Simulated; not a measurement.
## A series of single points on GeSi7

System: GeSi7 (R3m, 8 atoms in the cell).
Method: DFT r2SCAN, scalar-relativistic, plane waves, PAW, no spin polarisation.

The 7 runs differ only in the geometry, by a shift of atoms along one path in a fixed cell. The shift s is measured from run 4: Ge8 moves along the Cartesian direction (0.58, 0.58, 0.58), and Si1, Si2, Si3, Si4, Si5, Si6 and Si7 with it in fixed proportion. The structure derives from a Materials Project entry.

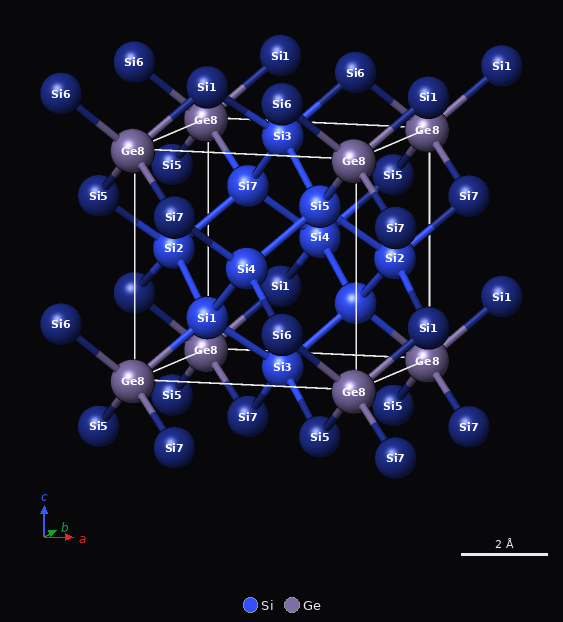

Figure 1. The structure of run 4 (ball-and-stick view of the cell of the calculation, seen slightly off an axis; neighbours outside the cell are drawn fainter; atoms are numbered from 1 in the order of the input). An atom can appear more than once, as a periodic image.

**Input of run 4**
```yaml
crystal:
  lattice:
    - [5.4679684304, 0.0, 0.0]
    - [0.0, 5.4679684304, 0.0]
    - [0.0, 0.0, 5.4679684304]
  atoms:
    - { symbol: Si, position: [0.2458833048, 0.2458833048, 0.2458833048] }
    - { symbol: Si, position: [0.0098040554, 0.5018878347, 0.5018878347] }
    - { symbol: Si, position: [0.5018878347, 0.5018878347, 0.0098040554] }
    - { symbol: Si, position: [0.5018878347, 0.0098040554, 0.5018878347] }
    - { symbol: Si, position: [0.7492941491, 0.2624280262, 0.7492941491] }
    - { symbol: Si, position: [0.7492941491, 0.7492941491, 0.2624280262] }
    - { symbol: Si, position: [0.2624280262, 0.7492941491, 0.7492941491] }
    - { symbol: Ge, position: [-0.0079190783, -0.0079190783, -0.0079190783] }
basis:
  ecutwfc: 500
kpoints:
  mp_grid: { grid: [6, 6, 6] }
hamiltonian:
  xc: r2scan
scf:
  occupations: { method: gaussian, width: 0.05 }
output:
  forces: true
  stress: true
  eigenvalues: true
```

Command:
```bash
dft run input.yaml --threads 2 --pin off --max-ram 5120MiB --backend cpu --events-out ev --progress --plain --runs-dir out
```

Lattice vectors (Å) and fractional positions of run 4:
```
   5.467968    0.000000    0.000000
   0.000000    5.467968    0.000000
   0.000000    0.000000    5.467968
Si  0.245883  0.245883  0.245883
Si  0.009804  0.501888  0.501888
Si  0.501888  0.501888  0.009804
Si  0.501888  0.009804  0.501888
Si  0.749294  0.262428  0.749294
Si  0.749294  0.749294  0.262428
Si  0.262428  0.749294  0.749294
Ge -0.007919 -0.007919 -0.007919
```

Run 5 differs from it as follows:
```diff
-    - { symbol: Si, position: [0.2458833048, 0.2458833048, 0.2458833048] }
-    - { symbol: Si, position: [0.0098040554, 0.5018878347, 0.5018878347] }
-    - { symbol: Si, position: [0.5018878347, 0.5018878347, 0.0098040554] }
-    - { symbol: Si, position: [0.5018878347, 0.0098040554, 0.5018878347] }
-    - { symbol: Si, position: [0.7492941491, 0.2624280262, 0.7492941491] }
-    - { symbol: Si, position: [0.7492941491, 0.7492941491, 0.2624280262] }
-    - { symbol: Si, position: [0.2624280262, 0.7492941491, 0.7492941491] }
-    - { symbol: Ge, position: [-0.0079190783, -0.0079190783, -0.0079190783] }
+    - { symbol: Si, position: [0.265525665, 0.265525665, 0.265525665] }
+    - { symbol: Si, position: [-0.0196081107, 0.4962243305, 0.4962243305] }
+    - { symbol: Si, position: [0.4962243305, 0.4962243305, -0.0196081107] }
+    - { symbol: Si, position: [0.4962243305, -0.0196081107, 0.4962243305] }
+    - { symbol: Si, position: [0.7441194272, 0.2324362223, 0.7441194272] }
+    - { symbol: Si, position: [0.7441194272, 0.7441194272, 0.2324362223] }
+    - { symbol: Si, position: [0.2324362223, 0.7441194272, 0.7441194272] }
+    - { symbol: Ge, position: [0.0158381566, 0.0158381566, 0.0158381566] }
```

**Results, with one run withheld**

| run | shift s of Ge8 (Å) | free energy per atom, from the lowest run given (meV) | pressure (GPa) | gap on the mesh (eV) | force along the path (eV/Å) |
| --- | --- | --- | --- | --- | --- |
| 1 | −0.2250 | 61.58 | −1.63 | 0.34 | 3.613 |
| 2 | −0.1500 | 32.36 | −0.95 | 0.47 | 2.632 |
| 3 | −0.0750 | 12.02 | −0.42 | 0.55 | 1.718 |
| 4 | 0.0000 | 0.00 | −0.09 | 0.59 | 0.851 |
| 5 | 0.2250 | ? | ? | ? | ? |
| 6 | 0.3000 | 34.64 | −0.93 | 0.60 | −2.868 |
| 7 | 0.3750 | 66.77 | −1.59 | 0.49 | −4.001 |

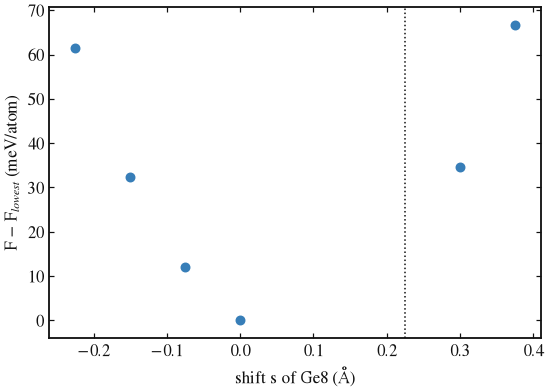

Figure 2. Free energy per atom of the runs given; the dotted line marks run 5.

Estimate the energy of run 5 from the others.

A cubic polynomial in the coordinate, fitted to the 6 runs given, misses them by at most 0.48 meV per atom. With x = s − 0.0375, it reads F = −3.6768 − 57.475 x + 751.8 x² + 104.9 x³ (meV per atom). At run 5 it gives 12.67 meV per atom, and the run itself gives 12.71. The slope of the fit gives a force −dF/ds of −1.884 eV/Å along the path (summed over the atoms that move), and the printed forces give −1.827 eV/Å. The fit has its minimum at s = 0.0754 Å. The gap on the mesh lies between 0.34 eV (run 1) and 0.63 eV (run 5); run 5 has 0.63 eV. These are gaps of this functional on this mesh, which can miss the band edges; they aren't the measured gap.

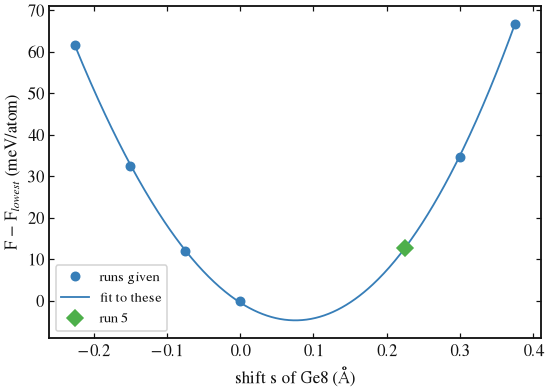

Figure 3. The fit and the withheld run.

**Output, shortened to warnings, some set-up lines, iterations and results (run 5)**
```
Basis set: ecut = 500 eV, 4139 PW (Γ), exchange–correlation on 160×160×160 points (64 copies of the dense FFT grid, shifted against one another)
Symmetry: 6 space group operations
k-points: 32 of 216 (time reversal used)
Initial density: superposition of atomic densities (neutral atoms: chi_scale 0, normalization atom), corrected by the library's trained network
[...]
SCF iter   1: F=—  HF=-8776.155981 eV  |F-HF|=—  |Δ(HF+E_count)|=         —  Δρ=4.00e-3  dr2=2.87e-2  dr2_τ=4.33e-2  ethr=1.77e-3  ⟨swp⟩=7.8  Hψ=4967  notcnv=0
SCF iter   2: F=—  HF=-8776.207906 eV  |F-HF|=—  |Δ(HF+E_count)|=   5.19e-2  Δρ=2.13e-3  dr2=6.28e-3  dr2_τ=4.11e-5  ethr=6.83e-5  ⟨swp⟩=2.2  Hψ=2022  notcnv=0  defer=95
SCF iter   3: F=—  HF=-8776.206960 eV  |F-HF|=—  |Δ(HF+E_count)|=   9.46e-4  Δρ=1.12e-3  dr2=1.57e-3  dr2_τ=1.38e-5  ethr=1.49e-5  ⟨swp⟩=2.0  Hψ=993  notcnv=0  defer=63
SCF iter   4: F=—  HF=-8776.206653 eV  |F-HF|=—  |Δ(HF+E_count)|=   3.07e-4  Δρ=1.13e-4  dr2=1.71e-5  dr2_τ=2.78e-7  ethr=3.74e-6  ⟨swp⟩=2.4  Hψ=1193  notcnv=0  defer=63
SCF iter   5: F=—  HF=-8776.206661 eV  |F-HF|=—  |Δ(HF+E_count)|=   7.47e-6  Δρ=2.69e-5  dr2=1.25e-6  dr2_τ=1.10e-8  ethr=4.07e-8  ⟨swp⟩=2.0  Hψ=1483  notcnv=0  defer=63
SCF iter   6: F=-8776.206661 eV  HF=-8776.206661 eV  |F-HF|=7.19e-9  |Δ(HF+E_count)|=   3.68e-7  Δρ=4.61e-6  dr2=4.65e-8  dr2_τ=4.88e-10  ethr=2.38e-10  ⟨swp⟩=7.8  Hψ=4637  …
SCF 1 converged in 6 iterations: F = -8776.206661 eV  dr2 = 4.65e-8
SCF converged after 6 iterations
Free energy (F): -8776.206661 eV
Harris-Foulkes:  -8776.206661 eV  (|F-HF|=7.19e-9)
Internal energy: -8776.206661 eV  (E = F + TS)
E sigma→0 (E₀):  -8776.206661 eV
Fermi energy:    6.708081 eV
--- Per-component energies (eV) ---
  E_band       = -148.527128
  E_kinetic    = 393.271295
  E_local      = -3212.384360  (includes V_loc(G=0)·N_el)
  E_nonlocal   = 594.909470
  E_hartree    = 1408.860694
  E_xc         = -429.465572
  E_vxc        = -415.881453  (∫ρ·V_xc dr)
  E_paw        = -5670.777892  (= ΣΔE_a)
  E_vpaw       = -343.587027  (= ΣTr[D̂ρ^β])
  E_aug_tail   = 0.000048  (compensation charges beyond the density's cutoff)
  E_vtau       = 17.424568  (kinetic-family band-sum trace: ∫τ·v_τ [+ j·A + Jᵃ·Aᵃ] dr)
  E_ewald      = -1858.999547
  E_core_change = -1.620797  (= ΣΔE_core)
  E_smearing   = -0.000000  (= −TS)
  E_closure    = 0.000000  (closes the sum)
  Σ components = -8776.206661   (vs F -8776.206661, Δ=0.00e0)
--- Forces (eV/Å), atoms counted from 1 ---
  atom   1  Si    -0.06147321    -0.06147321    -0.06147321
  atom   2  Si     0.19925235    -0.01389688    -0.01389688
  atom   3  Si    -0.01389688    -0.01389688     0.19925235
  atom   4  Si    -0.01389688     0.19925235    -0.01389688
  atom   5  Si     0.08682663     0.19569469     0.08682663
  atom   6  Si     0.08682663     0.08682663     0.19569469
  atom   7  Si     0.19569469     0.08682663     0.08682663
  atom   8  Ge    -0.47933387    -0.47933387    -0.47933387
  max |Σ_I F_I| component: 5.53e-7 eV/Å
--- Stress (GPa, compression-positive) ---
       -0.416755       0.223479       0.223479
        0.223479      -0.416755       0.223479
        0.223479       0.223479      -0.416755
  P = ⅓ Tr σ = -0.4168 GPa (-4.168 kbar)
```

Run times: 7 timed runs behind this (r2SCAN single point; inputs of 8 atoms) needed 14 to 15 s of wall time each (median 15 s), on 2 threads of Arm Neoverse V2. The hosts were shared with other jobs. The program was a development build.
